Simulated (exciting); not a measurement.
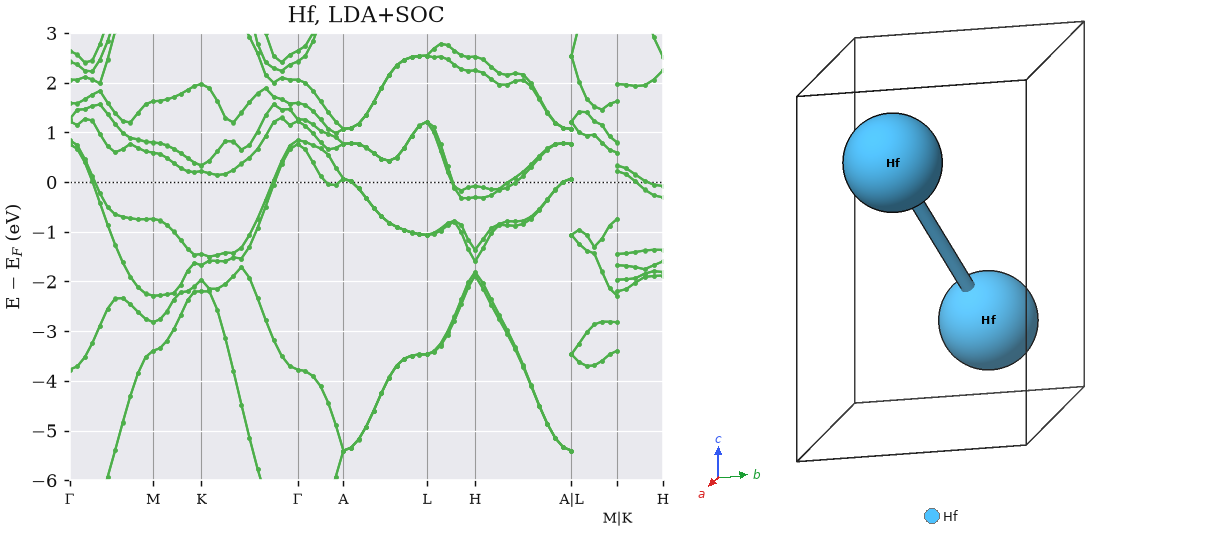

Band structure, beside the structure. Energies are counted from the Fermi level.

System: hcp Hf, space group P6_3/mmc (No. 194), 2 atoms in the cell.

Space group P6_3/mmc (No. 194). a = 3.197 Å, b = 3.197 Å, c = 5.058 Å, α = 90.00°, β = 90.00°, γ = 120.00°
```csv
atom,site,symmetry,x,y,z
Hf,2c,-6m2,0.6667,0.3333,0.7500
```

Method: LDA, all-electron LAPW+lo, shipped species files, valence relativity iora*, spin-orbit coupling, no magnetisation, 7×7×4 k mesh, Fermi-Dirac smearing of 0.05 eV (exciting).

> Does this material conduct, going by its bands?

A metal: bands cross the Fermi level along this path.

> Which levels at Γ lie nearest to the Fermi level?

At Γ the nearest levels lie 3.77 eV below and 0.77 eV above the Fermi level.

The k mesh is thin for a metal, so its Fermi level is uncertain by some hundredths of an eV. Bands are joined in order of energy, so crossings between the computed points show as kinks or gaps.

Time and hardware: the LDA band structure with spin-orbit coupling behind this (2 atoms in its input) took 4.1 min of wall time on one thread of Arm Neoverse V2. The command was `OMP_NUM_THREADS=1 exciting_smp`. The host was shared with other jobs.
